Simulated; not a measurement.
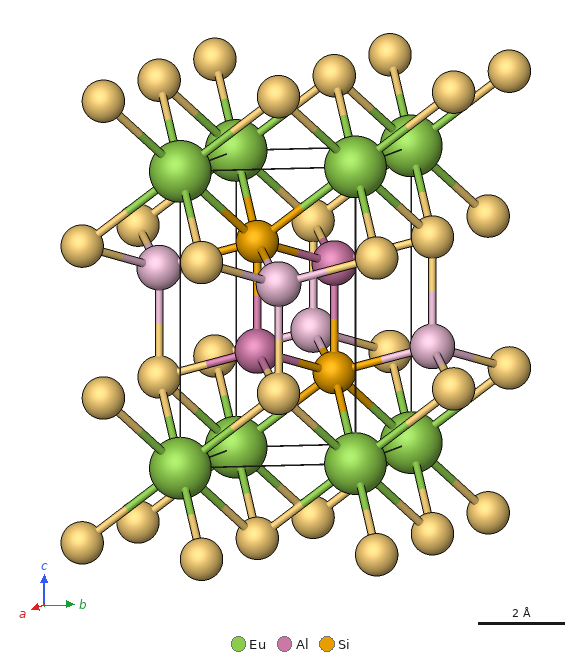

Drawn in the ball-and-stick manner and seen slightly off an axis. The parallelepiped is the conventional unit cell. Periodic images bonded to atoms of the box are shown as well, in fainter colours.

EuAl2Si2, CaAl₂Si₂ type, space group P-3m1 (No. 164), a = 4.195 Å, b = 4.195 Å, c = 7.010 Å, α = 90.00°, β = 90.00°, γ = 120.00°. The structure was taken from a measured structure from the Crystallography Open Database. Earlier steps of the study, as a rule a relaxation of our own, may have changed the cell and positions, so they can lie some per cent off the listed ones. A calculation with the program used it as input.

This one geometry was computed with an electronic-structure code (DFT, plane waves, PAW) at four levels of theory: r2SCAN, PBE with spin-orbit coupling, LDA and PBEsol.

Which level gives the highest pressure at this volume, and what does that say about its equilibrium volume?

Answer. Highest: r2SCAN (-0.2 GPa) and PBE with spin-orbit coupling (-0.2 GPa), which points to the largest equilibrium volume. Lowest, with the smallest volume: LDA (-3.9 GPa). Levels within 0.5 GPa of each other can't be told apart.

How does the band gap change with the level of theory?

Answer. All levels give a metal.

Collect the results in a table.

Answer.
| level | cutoff (eV) | k-mesh of the run's cell | gap (eV) | pressure (GPa) | absolute moment (μB/atom) |
| --- | --- | --- | --- | --- | --- |
| r2SCAN | 500 | 8×8×4 | metal | -0.2 | 1.43 |
| PBE with spin-orbit coupling | 420 | 8×8×4 | metal | -0.2 | 1.40 |
| LDA | 420 | 8×8×4 | metal | -3.9 | 1.40 |
| PBEsol | 420 | 8×8×4 | metal | -2.1 | 1.41 |

Gaps are taken on the k-mesh or band path of each run.

Wall time of the runs with 5 atoms in the input: PBEsol single point, 3.7 s; LDA single point, 5 s; r2SCAN single point, 14 s; PBE single point with spin-orbit coupling, 4.5 min. They ran on 4 threads of Arm Neoverse V2. Launch command: `dft run input.yaml --threads 4 --pin off --max-ram 7168MiB --backend cpu --events-out ev --progress --plain --runs-dir out`. This isn't a like-for-like benchmark. The hosts were shared, so the times are rough. The program was a development build.
